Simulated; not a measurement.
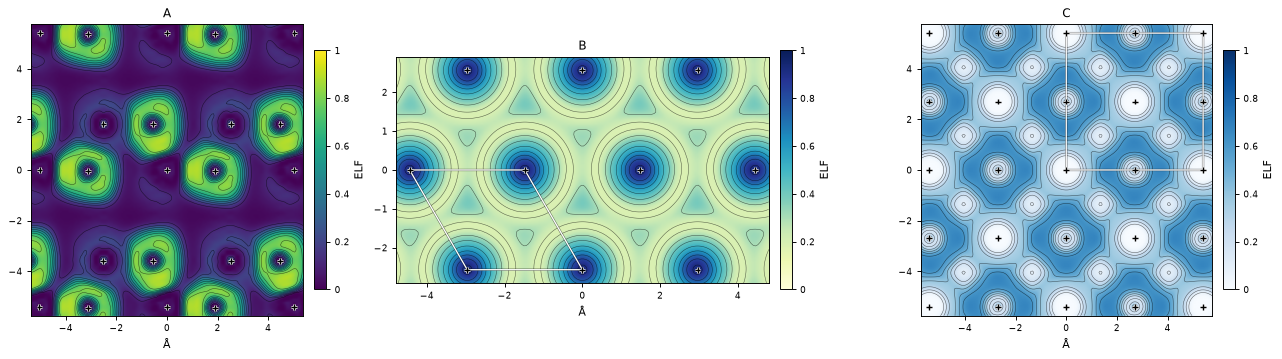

The electron localisation function of 3 systems, each on a plane through atoms (crosses mark nuclei in the plane).

Theory: DFT r2SCAN, scalar-relativistic, plane waves, PAW.

System 1: Al$_{3}$GaN$_{4}$, the (010) plane of the calculation cell. Space group Pm; a cell that goes back to a database of computed crystals (as listed there, or changed since), not necessarily the ambient phase.

```
Al Ga N
1.0
    -5.03808    0.00000   -0.00006
     0.00000   -3.12495    0.00000
    -0.00658    0.00000   10.82079
Al Ga N
6 2 8
Direct
  0.49978 0.50000 0.08363
  0.49978 0.50000 0.58363
  0.99933 0.50000 0.41745
  0.99933 0.50000 0.91745
  0.99900 0.00000 0.16582
  0.99900 0.00000 0.66582
  0.50051 0.00000 0.33310
  0.50051 0.00000 0.83310
  0.88929 0.00000 0.33316
  0.88929 0.00000 0.83316
  0.87732 0.50000 0.08357
  0.87732 0.50000 0.58357
  0.37459 0.50000 0.42034
  0.37459 0.50000 0.92034
  0.37659 0.00000 0.16293
  0.37659 0.00000 0.66293
```

System 2: Cd, the (001) plane of the conventional cell. Space group P6₃/mmc.

```cif
data_structure
_symmetry_space_group_name_H-M 'P 1'
_symmetry_Int_Tables_number 1
_cell_length_a 2.9618
_cell_length_b 2.9618
_cell_length_c 5.7970
_cell_angle_alpha 90.000
_cell_angle_beta 90.000
_cell_angle_gamma 120.000
_cell_volume 44.04
loop_
_atom_site_label
_atom_site_type_symbol
_atom_site_fract_x
_atom_site_fract_y
_atom_site_fract_z
_atom_site_occupancy
Cd1 Cd 0.33333 0.66667 0.25000 1
Cd2 Cd 0.66667 0.33333 0.75000 1
```

System 3: SbAs, the (001) plane of the conventional cell. Space group Fm-3m; computed pressure about 25 GPa in this cell.

```
Sb As
1.0
     3.82064   -2.20585    3.11998
     0.00000    4.41170    3.11998
    -3.82064   -2.20585    3.11998
Sb As
4 4
Direct
  0.00000 0.00000 0.50000
  0.50000 0.00000 0.00000
  0.00000 0.50000 0.00000
  0.50000 0.50000 0.50000
  0.00000 0.00000 0.00000
  0.50000 0.00000 0.50000
  0.00000 0.50000 0.50000
  0.50000 0.50000 0.00000
```

Q: Which map belongs to which system?

A: Panel A is system 1, Al$_{3}$GaN$_{4}$: the plane holds Al, Ga and N. Al–N (1.90 Å): the ELF peaks at about 0.90 between the atoms (a polar covalent bond). Panel B is system 2, Cd: the plane holds Cd. Cd–Cd (2.96 Å): the ELF is about 0.25 at the midpoint (no shared electron pair shows on this line). Panel C is system 3, SbAs: the plane holds Sb and As. Sb–As (2.70 Å): the ELF is about 0.60 at the midpoint.

Run times: 3 timed runs behind this (inputs of 2 to 16 atoms) took 34 s to 1.9 min of wall time each, on 1 to 2 threads of Arm Neoverse V1 or Arm Neoverse V2. Of these: r2SCAN single point (16 atoms), 34 s on 2 threads; r2SCAN cell relaxation (2 atoms), 1.9 min on one thread. Launch command of the longest: `dft run input.yaml --threads 1 --pin off --max-ram 2560MiB --backend cpu --events-out ev --progress --plain --runs-dir out`. The times give a sense of scale, and aren't a controlled comparison. The hosts were shared, and the program was a development build.
